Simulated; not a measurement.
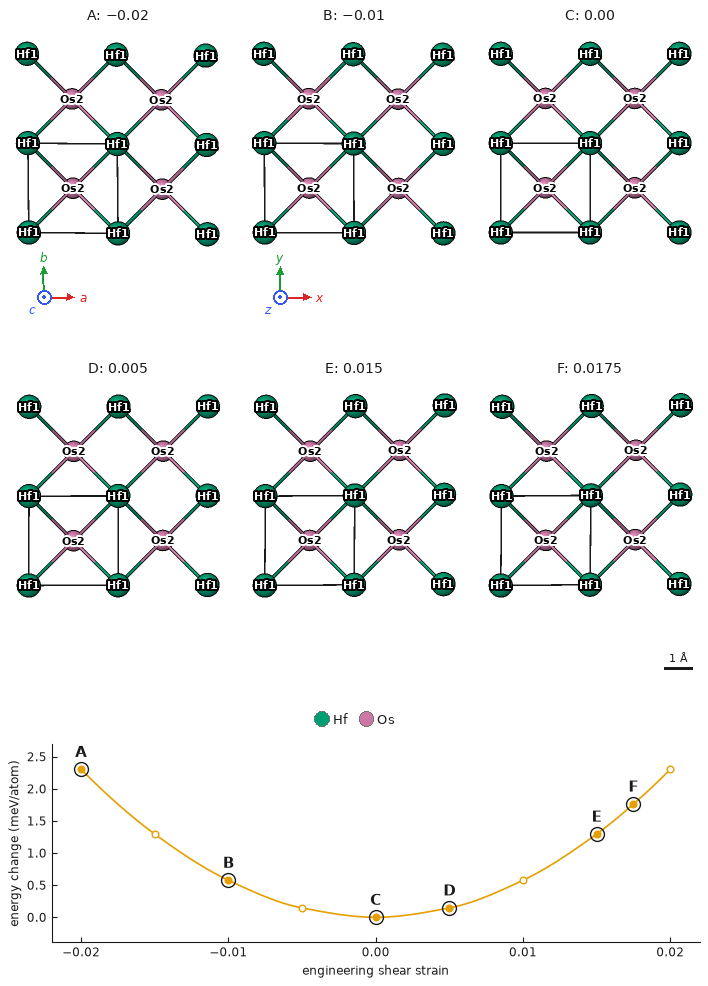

A scan of solid HfOs (Pm-3m): the cell is strained in shear in the xy plane, with the atoms kept at their fractional coordinates. x, y and z are the Cartesian axes of the input. The lettered frames are marked on the plot. Hollow markers are points alike by symmetry, not computed again. The picture is a ball-and-stick view of the cell of the calculation, repeated 2 × 2 × 2 with one cell outlined, seen along the c axis.

These are results of DFT PBEsol, scalar-relativistic, plane waves, PAW, not measurements. Set-up: plane-wave cutoff 420 eV; k-point mesh 14 × 14 × 14; occupations gaussian; smearing width 0.15 eV; no spin polarisation. Energies (free energies at the smearing named) are counted from the cell as listed in its source, which wasn't relaxed.

Question: Read off the main features of the energy profile.

Answer: Of the computed points the lowest is at the strain 0.00, 0.00 meV/atom. The unrelaxed reference is under a pressure of −3.2 GPa. The distortion takes the space group from Pm-3m to Cmmm. At the strain −0.02 the cell of the drawing goes γ 90.0° → 91.1°.

The computed points:

| engineering shear strain | energy change (meV/atom) |
| --- | --- |
| −0.0200 | 2.30 |
| −0.0150 | 1.30 |
| −0.0100 | 0.58 |
| −0.0050 | 0.15 |
| 0.0000 | 0.00 |
| 0.0050 | 0.15 |
| 0.0100 | 0.58 |
| 0.0150 | 1.30 |
| 0.0175 | 1.76 |
| 0.0200 | 2.30 |

Points that are alike by symmetry were computed once.

Time and hardware: 6 of the runs behind this (PBEsol single point; inputs of 2 atoms) took 4.8 to 12 s of wall time each (median 11 s), on one thread of Arm Neoverse V2 (where recorded). Launch command of the longest: `dft run input.yaml --threads 1 --pin off --max-ram 1228MiB --backend cpu --events-out ev --progress --plain --runs-dir out`. Some hosts were shared, so the times are rough. The program was a development build.
